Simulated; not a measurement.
System: ScF₃, space group Pm-3m (No. 221).

Starting cell:
```xyz
4
Lattice="2.8086 1.6216 2.2950 -2.8086 1.6216 2.2950 0.0000 -3.2431 2.2950" Properties=species:S:1:pos:R:3 pbc="T T T"
Sc    0.0000    0.0000    0.0000
F     1.4036   -2.4311    3.4425
F     1.4036    2.4311    3.4425
F    -2.8072    0.0000    3.4425
```

Computed with an electronic-structure code: third-order Birch-Murnaghan fit to density functional energies at scaled volumes of the given relaxed cell, shape and atoms relaxed at each volume (as far as symmetry leaves them free); energies count from the fitted minimum; plane waves with PAW datasets, Γ-centred k mesh. Level: LDA, no spin polarisation.

wave cutoff 420 eV; k mesh 6×6×6; occupations Gaussian; smearing width 0.02 eV.

Predict the energy above the minimum, pressure and gap on the k mesh against volume. The volume takes the values 14.738, 15.208, 15.679, 16.149, 16.619 Å³/atom.

A third-order Birch–Murnaghan fit gives V0 = 15.67 Å³/atom, B0 = 107 GPa and B′ = 4.8. The energy above the minimum is 21.0 meV/atom at volume 14.738 Å³/atom and 17.0 meV/atom at 16.619 Å³/atom; the lowest computed point is at volume 15.679 Å³/atom (0.0 meV/atom), and no other minimum shows among the points. The pressure falls from 7.54 GPa at volume 14.738 Å³/atom to −5.48 GPa at 16.619 Å³/atom, and changes sign near 15.68 Å³/atom. The gap on the k mesh stays open and runs from 6.667 eV at volume 14.738 Å³/atom to 6.067 eV at 16.619 Å³/atom.

| volume (Å³/atom) | energy above the minimum (meV/atom) | pressure (GPa) | gap on the k mesh (eV) |
| --- | --- | --- | --- |
| 14.738 | 21.0 | 7.54 | 6.667 |
| 15.208 | 4.9 | 3.46 | 6.514 |
| 15.679 | 0.0 | −0.01 | 6.362 |
| 16.149 | 4.5 | −2.97 | 6.214 |
| 16.619 | 17.0 | −5.48 | 6.067 |

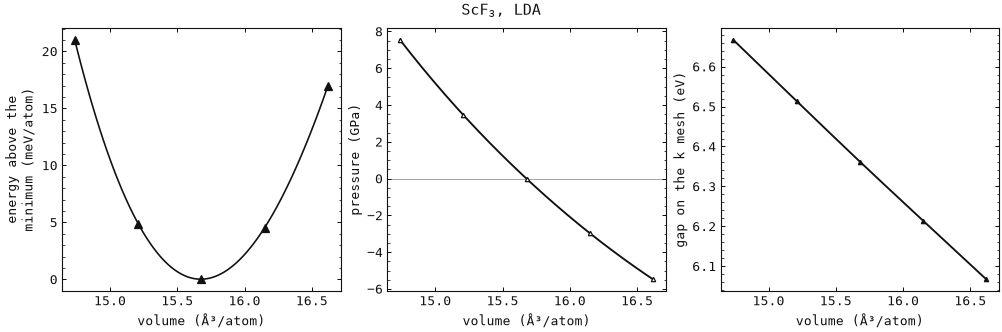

Wall time of the runs with 4 atoms in the input, where recorded: LDA fixed-volume relaxation (4 runs), 8 to 11 s each; LDA cell relaxation, 20 s. They ran on one thread of Arm Neoverse V2. Launch command: `dft run input.yaml --threads 1 --pin off --max-ram 2560MiB --backend cpu --events-out ev --progress --plain --runs-dir out`. This isn't a like-for-like benchmark. The hosts were shared, and the program was a development build.
